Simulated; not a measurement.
## Geometry relaxation, with input and output: Ta2O5 (part 3 of 3)

Continued. System: Ta2O5 (C2/c, 14 atoms in the cell). Method: DFT r2SCAN, scalar-relativistic, plane waves, PAW, no spin polarisation; cutoff 500 eV, 6×6×4 k-mesh, Gaussian smearing of 0.02 eV. The structure derives from an entry of the Crystallography Open Database. It belongs to a series of runs on one base structure; here: volume × 0.94, shape and atoms relaxed.

Geometry of the input (Å; fractional positions):
```
6.3027  -2.3837  -0.0287
6.3027  2.3837  -0.0287
-1.3667  0.0000  5.2511
Ta 0.8938  0.3844  0.2604
Ta 0.6156  0.1062  0.2396
Ta 0.1062  0.6156  0.7396
Ta 0.3844  0.8938  0.7604
O  0.9073  0.0927  0.2500
O  0.0927  0.9073  0.7500
O  0.3328  0.4522  1.0371
O  0.5478  0.6672  0.4629
O  0.6672  0.5478  -0.0371
O  0.4522  0.3328  0.5371
O  0.8684  0.7208  0.3723
O  0.2792  0.1316  0.1277
O  0.1316  0.2792  0.6277
O  0.7208  0.8684  0.8723
```

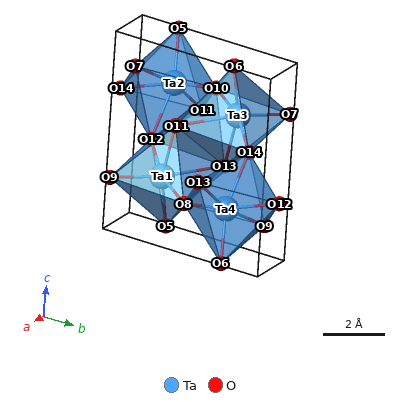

*The geometry at step 5 of the log (polyhedral view of the reduced cell, seen slightly off an axis; polyhedra are completed across the faces of the cell; atoms are numbered from 1 in the order of the input).*

Log, continued:
```
  k-point 1: bands = ["-59.5456", "-59.5392", "-59.5373", "-59.5358", "-25.6554", "-25.6484", "-25.6071", "-25.5674", "-25.5346", "-25.5138", "-25.4419", "-25.4409", "-25.4080", "-25.4023", "-25.3693", "-25.3457", "-9.6104", "-8.8478", "-8.6642", "-8.5287", "-8.1309", "-8.0405", "-7.7984", "-7.7187", "-7.6404", "-7.6170", "3.8078", "3.8730", "4.2004", "4.2929", "4.6232", "4.6936", "4.8291", "5.1375", "5.2140", "5.2928", "5.6122", "6.0228", "6.1221", "6.4126", "6.5754", "7.1096", "7.1683", "7.4687", "7.5767", "7.7166", "7.9958", "8.0538", "8.0717", "8.1167", "8.1476", "8.7660", "8.7818", "8.8371", "8.9006", "9.2634", "13.8091", "13.8928", "14.1628", "14.2859", "14.3458", "14.7615", "14.9068", "15.3857", "15.6832", "15.7579", "16.1636", "16.6305", "17.9133", "18.1110"]
  k-point 2: bands = ["-59.5426", "-59.5426", "-59.5363", "-59.5363", "-25.6348", "-25.6348", "-25.5498", "-25.5498", "-25.5147", "-25.5147", "-25.4855", "-25.4855", "-25.4312", "-25.4312", "-25.3546", "-25.3546", "-9.1221", "-9.1221", "-8.3453", "-8.3453", "-8.0473", "-8.0473", "-7.9660", "-7.9660", "-7.8874", "-7.8874", "4.0771", "4.0771", "4.2949", "4.2949", "4.7134", "4.7134", "5.3779", "5.3779", "5.4496", "5.4496", "5.7543", "5.7543", "6.2600", "6.2600", "6.5247", "6.5247", "6.9946", "6.9946", "7.2900", "7.2900", "7.8472", "7.8472", "7.9868", "7.9868", "8.4866", "8.4866", "8.9091", "8.9091", "9.0208", "9.0208", "13.8661", "13.8661", "14.2861", "14.2861", "14.8961", "14.8961", "15.4610", "15.4610", "15.7584", "15.7584", "16.1622", "16.1622", "18.2876", "18.2876"]
  k-point 46: bands = ["-59.5417", "-59.5417", "-59.5373", "-59.5373", "-25.6083", "-25.6083", "-25.5532", "-25.5532", "-25.5089", "-25.5089", "-25.4585", "-25.4585", "-25.4377", "-25.4377", "-25.4061", "-25.4061", "-8.9089", "-8.9089", "-8.5109", "-8.5109", "-8.2260", "-8.2260", "-7.8975", "-7.8975", "-7.8362", "-7.8362", "3.9579", "3.9579", "4.3814", "4.3814", "4.7110", "4.7110", "5.2433", "5.2433", "5.6975", "5.6975", "6.0881", "6.0881", "6.2632", "6.2632", "6.5055", "6.5055", "6.8704", "6.8704", "7.1977", "7.1977", "7.5657", "7.5657", "7.8596", "7.8596", "8.5149", "8.5149", "8.9726", "8.9726", "9.1638", "9.1638", "13.4703", "13.4703", "14.5813", "14.5813", "14.7920", "14.7920", "15.6955", "15.6955", "15.7734", "15.7734", "16.3266", "16.3266", "18.1559", "18.1559"]
--- Relaxed structure (7 steps of the walk, 7 accepted, 1 SCFs on fresh bases) ---
  F+E_penalty+E_count = -45480.10507503 eV   max|allowed force component| = 2.721e-4 eV/Å   (the final SCF, on the basis selected at the relaxed cell)
  cell:  # Å, volume = 157.5951 Å³
    - [6.3227008127014885, -2.3864532898536908, -0.0866465111465139]
    - [6.3227008127014885, 2.3864532898536908, -0.0866465111465139]
    - [-1.419354653517994, -2.1246574417203213e-18, 5.2416956914901895]
  atoms:
    - { symbol: Ta, position: [0.8936290956911348, 0.3821816310742701, 0.25427807731918084] }
    - { symbol: Ta, position: [0.6178183689257298, 0.10637090430886505, 0.2457219226808192] }
    - { symbol: Ta, position: [0.10637090430886499, 0.6178183689257297, 0.745721922680819] }
    - { symbol: Ta, position: [0.3821816310742702, 0.893629095691135, 0.7542780773191808] }
    - { symbol: O, position: [0.9173183475199912, 0.0826816524800087, 0.24999999999999997] }
    - { symbol: O, position: [0.08268165248000871, 0.9173183475199913, 0.7500000000000001] }
    - { symbol: O, position: [0.3311798806375539, 0.45898491371754535, 1.0496484785353333] }
    - { symbol: O, position: [0.5410150862824545, 0.6688201193624461, 0.4503515214646662] }
    - { symbol: O, position: [0.6688201193624461, 0.5410150862824545, -0.04964847853533367] }
    - { symbol: O, position: [0.45898491371754546, 0.331179880637554, 0.5496484785353336] }
    - { symbol: O, position: [0.8712097057913486, 0.7170099395725651, 0.3720477696740763] }
    - { symbol: O, position: [0.28299006042743496, 0.12879029420865146, 0.1279522303259237] }
    - { symbol: O, position: [0.12879029420865148, 0.282990060427435, 0.6279522303259235] }
    - { symbol: O, position: [0.7170099395725649, 0.8712097057913484, 0.8720477696740762] }
```

Trajectory as extended XYZ (Å, eV, eV/Å), 8 frames, from step=1 to step=8:
```
14
Lattice="6.3027 -2.3837 -0.0287 6.3027 2.3837 -0.0287 -1.3667 0.0000 5.2511" Properties=species:S:1:pos:R:3:forces:R:3 step=1 energy=-45480.02658 pressure_GPa=14.06
Ta    7.7003   -1.2143    1.3308    0.1120  -0.1983   0.1963
Ta    4.2218   -1.2143    1.2373   -0.1120  -0.1983  -0.1963
Ta    3.5384    1.2143    3.8628   -0.1120   0.1983  -0.1963
Ta    7.0170    1.2143    3.9564    0.1120   0.1983   0.1963
O     5.9610   -1.9418    1.2840    0.0000  -0.4925   0.0000
O     5.2777    1.9418    3.9096    0.0000   0.4925   0.0000
O     3.5299    0.2847    5.4231    0.1764  -0.0155   0.4156
O     7.0255    0.2847    2.3961   -0.1764  -0.0155  -0.4156
O     7.7088   -0.2847   -0.2295   -0.1764   0.0155  -0.4156
O     4.2132   -0.2847    2.7976    0.1764   0.0155   0.4156
O     9.5069   -0.3519    1.9093   -0.0112  -0.1133  -0.0353
O     2.4152   -0.3519    0.6588    0.0112  -0.1133   0.0353
O     1.7318    0.3519    3.2843    0.0112   0.1133   0.0353
O     8.8236    0.3519    4.5349   -0.0112   0.1133  -0.0353
14
Lattice="6.3305 -2.3751 -0.0579 6.3305 2.3751 -0.0579 -1.3970 0.0000 5.2535" Properties=species:S:1:pos:R:3:forces:R:3 step=2 energy=-45480.09688 pressure_GPa=9.42
Ta    7.7149   -1.2202    1.2742    0.1280   0.0540   0.0892
Ta    4.2475   -1.2202    1.2368   -0.1280   0.0540  -0.0892
Ta    3.5490    1.2202    3.8636   -0.1280  -0.0540  -0.0892
Ta    7.0164    1.2202    3.9010    0.1280  -0.0540   0.0892
O     5.9812   -1.9895    1.2555    0.0000  -0.0876   0.0000
O     5.2827    1.9895    3.8823    0.0000   0.0876   0.0000
O     3.5484    0.2976    5.4441   -0.0607  -0.0359   0.0807
O     7.0170    0.2976    2.3204    0.0607  -0.0359  -0.0807
O     7.7155   -0.2976   -0.3063    0.0607   0.0359  -0.0807
O     4.2469   -0.2976    2.8173   -0.0607   0.0359   0.0807
O     9.5354   -0.3677    1.8604   -0.0296   0.0315  -0.0254
O     2.4271   -0.3677    0.6506    0.0296   0.0315   0.0254
O     1.7285    0.3677    3.2774    0.0296  -0.0315   0.0254
O     8.8369    0.3677    4.4871   -0.0296  -0.0315  -0.0254
14
Lattice="6.3237 -2.3843 -0.0799 6.3237 2.3843 -0.0799 -1.4140 0.0000 5.2441" Properties=species:S:1:pos:R:3:forces:R:3 step=3 energy=-45480.10335 pressure_GPa=9.03
Ta    7.7050   -1.2227    1.2392   -0.0052   0.0786  -0.0029
Ta    4.2354   -1.2227    1.2230    0.0052   0.0786   0.0029
Ta    3.5284    1.2227    3.8450    0.0052  -0.0786   0.0029
Ta    6.9980    1.2227    3.8612   -0.0052  -0.0786  -0.0029
O     5.9702   -1.9982    1.2311    0.0000   0.0129   0.0000
O     5.2632    1.9982    3.8531    0.0000  -0.0129   0.0000
O     3.5178    0.3015    5.4293   -0.0239  -0.0279   0.0204
O     7.0087    0.3015    2.2770    0.0239  -0.0279  -0.0204
O     7.7157   -0.3015   -0.3451    0.0239   0.0279  -0.0204
O     4.2247   -0.3015    2.8073   -0.0239   0.0279   0.0204
O     9.5188   -0.3641    1.8216   -0.0546  -0.0561   0.0208
O     2.4216   -0.3641    0.6406    0.0546  -0.0561  -0.0208
O     1.7146    0.3641    3.2627    0.0546   0.0561  -0.0208
O     8.8119    0.3641    4.4436   -0.0546   0.0561   0.0208
14
Lattice="6.3234 -2.3857 -0.0821 6.3234 2.3857 -0.0821 -1.4157 0.0000 5.2417" Properties=species:S:1:pos:R:3:forces:R:3 step=4 energy=-45480.10476 pressure_GPa=8.97
Ta    7.7061   -1.2221    1.2311   -0.0073   0.0313  -0.0060
Ta    4.2328   -1.2221    1.2255    0.0073   0.0313   0.0060
Ta    3.5249    1.2221    3.8463    0.0073  -0.0313   0.0060
Ta    6.9982    1.2221    3.8519   -0.0073  -0.0313  -0.0060
O     5.9694   -1.9963    1.2283    0.0000   0.0218   0.0000
O     5.2616    1.9963    3.8491    0.0000  -0.0218   0.0000
O     3.5112    0.3025    5.4320    0.0046   0.0019  -0.0018
O     7.0120    0.3025    2.2663   -0.0046   0.0019   0.0018
O     7.7198   -0.3025   -0.3546   -0.0046  -0.0019   0.0018
O     4.2190   -0.3025    2.8111    0.0046  -0.0019  -0.0018
O     9.5161   -0.3658    1.8198   -0.0176  -0.0254   0.0015
O     2.4228   -0.3658    0.6368    0.0176  -0.0254  -0.0015
O     1.7150    0.3658    3.2576    0.0176   0.0254  -0.0015
O     8.8082    0.3658    4.4406   -0.0176   0.0254   0.0015
14
Lattice="6.3214 -2.3864 -0.0904 6.3214 2.3864 -0.0904 -1.4222 0.0000 5.2438" Properties=species:S:1:pos:R:3:forces:R:3 step=5 energy=-45480.10492 pressure_GPa=8.90
Ta    7.7042   -1.2199    1.2167   -0.0128   0.0082  -0.0080
Ta    4.2274   -1.2199    1.2244    0.0128   0.0082   0.0080
Ta    3.5163    1.2199    3.8463    0.0128  -0.0082   0.0080
Ta    6.9931    1.2199    3.8387   -0.0128  -0.0082  -0.0080
O     5.9658   -1.9891    1.2206    0.0000  -0.0211   0.0000
O     5.2547    1.9891    3.8425    0.0000   0.0211   0.0000
O     3.5033    0.3060    5.4342   -0.0152  -0.0061  -0.0012
O     7.0062    0.3060    2.2507    0.0152  -0.0061   0.0012
O     7.7173   -0.3060   -0.3712    0.0152   0.0061   0.0012
O     4.2144   -0.3060    2.8123   -0.0152   0.0061  -0.0012
O     9.5102   -0.3689    1.8070    0.0118   0.0121   0.0045
O     2.4214   -0.3689    0.6341   -0.0118   0.0121  -0.0045
O     1.7103    0.3689    3.2560   -0.0118  -0.0121  -0.0045
O     8.7991    0.3689    4.4289    0.0118  -0.0121   0.0045
14
Lattice="6.3226 -2.3867 -0.0865 6.3226 2.3867 -0.0865 -1.4192 0.0000 5.2413" Properties=species:S:1:pos:R:3:forces:R:3 step=6 energy=-45480.10513 pressure_GPa=8.92
Ta    7.7054   -1.2203    1.2224    0.0076  -0.0104   0.0053
Ta    4.2302   -1.2203    1.2253   -0.0076  -0.0104  -0.0053
Ta    3.5206    1.2203    3.8459   -0.0076   0.0104  -0.0053
Ta    6.9958    1.2203    3.8431    0.0076   0.0104   0.0053
O     5.9678   -1.9920    1.2238    0.0000   0.0015   0.0000
O     5.2582    1.9920    3.8445    0.0000  -0.0015   0.0000
O     3.5063    0.3052    5.4333    0.0012  -0.0020   0.0040
O     7.0101    0.3052    2.2556   -0.0012  -0.0020  -0.0040
O     7.7197   -0.3052   -0.3650   -0.0012   0.0020  -0.0040
O     4.2159   -0.3052    2.8127    0.0012   0.0020   0.0040
O     9.5138   -0.3680    1.8124    0.0002   0.0009   0.0010
O     2.4218   -0.3680    0.6352   -0.0002   0.0009  -0.0010
O     1.7122    0.3680    3.2559   -0.0002  -0.0009  -0.0010
O     8.8042    0.3680    4.4331    0.0002  -0.0009   0.0010
14
Lattice="6.3227 -2.3865 -0.0866 6.3227 2.3865 -0.0866 -1.4194 0.0000 5.2417" Properties=species:S:1:pos:R:3:forces:R:3 step=7 energy=-45480.10514 pressure_GPa=8.92
Ta    7.7057   -1.2205    1.2223    0.0002   0.0001  -0.0003
Ta    4.2301   -1.2205    1.2253   -0.0002   0.0001   0.0003
Ta    3.5204    1.2205    3.8461   -0.0002  -0.0001   0.0003
Ta    6.9960    1.2205    3.8432    0.0002  -0.0001  -0.0003
O     5.9679   -1.9918    1.2238    0.0000  -0.0001   0.0000
O     5.2582    1.9918    3.8446    0.0000   0.0001   0.0000
O     3.5062    0.3050    5.4335    0.0000   0.0001  -0.0003
O     7.0102    0.3050    2.2558    0.0000   0.0001   0.0003
O     7.7199   -0.3050   -0.3651    0.0000  -0.0001   0.0003
O     4.2158   -0.3050    2.8126    0.0000  -0.0001  -0.0003
O     9.5138   -0.3680    1.8125   -0.0002   0.0001  -0.0001
O     2.4220   -0.3680    0.6350    0.0002   0.0001   0.0001
O     1.7123    0.3680    3.2559    0.0002  -0.0001   0.0001
O     8.8041    0.3680    4.4334   -0.0002  -0.0001  -0.0001
14
Lattice="6.3227 -2.3865 -0.0866 6.3227 2.3865 -0.0866 -1.4194 0.0000 5.2417" Properties=species:S:1:pos:R:3:forces:R:3 step=8 energy=-45480.10507 pressure_GPa=8.92
Ta    7.7057   -1.2205    1.2223    0.0002   0.0001  -0.0003
Ta    4.2301   -1.2205    1.2253   -0.0002   0.0001   0.0003
Ta    3.5204    1.2205    3.8461   -0.0002  -0.0001   0.0003
Ta    6.9960    1.2205    3.8432    0.0002  -0.0001  -0.0003
O     5.9679   -1.9918    1.2238    0.0000  -0.0001   0.0000
O     5.2582    1.9918    3.8446    0.0000   0.0001   0.0000
O     3.5062    0.3050    5.4335    0.0000   0.0001  -0.0003
O     7.0102    0.3050    2.2558    0.0000   0.0001   0.0003
O     7.7199   -0.3050   -0.3651    0.0000  -0.0001   0.0003
O     4.2158   -0.3050    2.8126    0.0000  -0.0001  -0.0003
O     9.5138   -0.3680    1.8125   -0.0002   0.0001  -0.0001
O     2.4220   -0.3680    0.6350    0.0002   0.0001   0.0001
O     1.7123    0.3680    3.2559    0.0002  -0.0001   0.0001
O     8.8041    0.3680    4.4334   -0.0002  -0.0001  -0.0001
```

Key numbers:

- outcome: converged
- space group (tolerance 0.01 Å): C2/c (15)
- electrons treated: 112
- free energy: −45480.1051 eV
- Fermi energy: 11.280 eV
- gap on the k-point mesh: 3.90 eV
- pressure: 8.92 GPa
- final volume: 157.60 Å³
- largest force (length of the vector) at the end: under 0.001 eV/Å
- final cell: a = 6.759 Å, b = 6.759 Å, c = 5.430 Å, α = 104.89°, β = 104.89°, γ = 41.35°
- hardware: 4 threads of Intel Xeon @ 2.50GHz (Skylake/Cascade Lake), 189 GiB of memory available, shared host
- wall time: 4.7 min (CPU time 18 min)
- peak memory: 1.3 GiB

Spin–orbit coupling is left out, which matters for Ta. The cell is under a pressure of 8.9 GPa at this level, so it is not at its volume of zero pressure.
